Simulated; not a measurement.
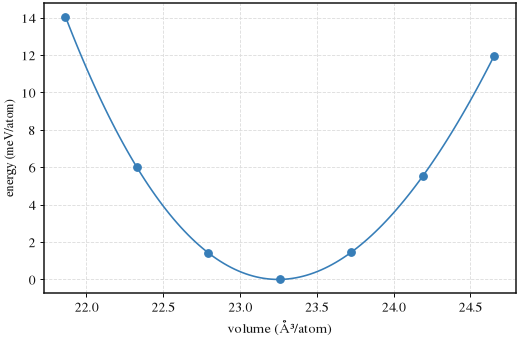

The picture above shows the energy against volume for MgSc, space group Pm-3m (No. 221).

Cell as given: a = 3.596 Å, b = 3.596 Å, c = 3.596 Å, α = 90.00°, β = 90.00°, γ = 90.00°; 2 atoms.

Computed with an electronic-structure code: all-electron LAPW DFT, no spin polarisation; energies at scaled volumes of the given cell, shape and fractions fixed, counted from the fit's minimum, third-order Birch-Murnaghan fit. Level: PBE.

k mesh 7×7×7; occupations Fermi–Dirac; smearing width 0.05 eV; potentials all electron LAPW, scalar relativistic; program settings basis error eV/atom 0.0005.

This calculation gives: equilibrium volume 23.25 Å³/atom and bulk modulus 49.5 GPa.

Now Mg is replaced by Al on all its sites, which gives ScAl in the same structure. The second calculation uses k mesh 8×8×8. How do these quantities change?

The equilibrium volume falls from 23.25 to 19.28 Å³/atom (−17 %) and the bulk modulus rises from 49.5 to 76.9 GPa (+55 %).

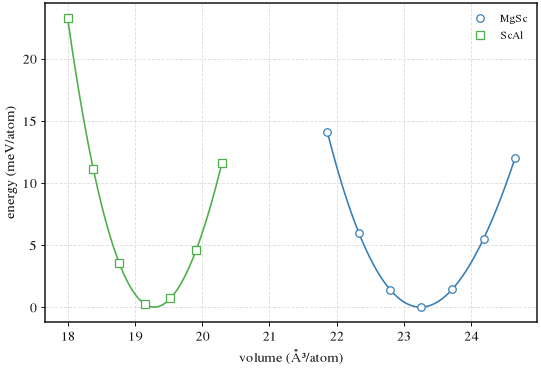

The two results together.

V0 and the bulk modulus come from third-order Birch–Murnaghan fits.

Of two timed runs behind this (PBE equation of state; inputs of 2 atoms), the shorter took 12 s of wall time and the longer 19 s, on one thread of AMD EPYC 9R14 (Zen 4) or Intel Xeon 6975P-C (Granite Rapids). The hosts were shared, and the program was a development build.
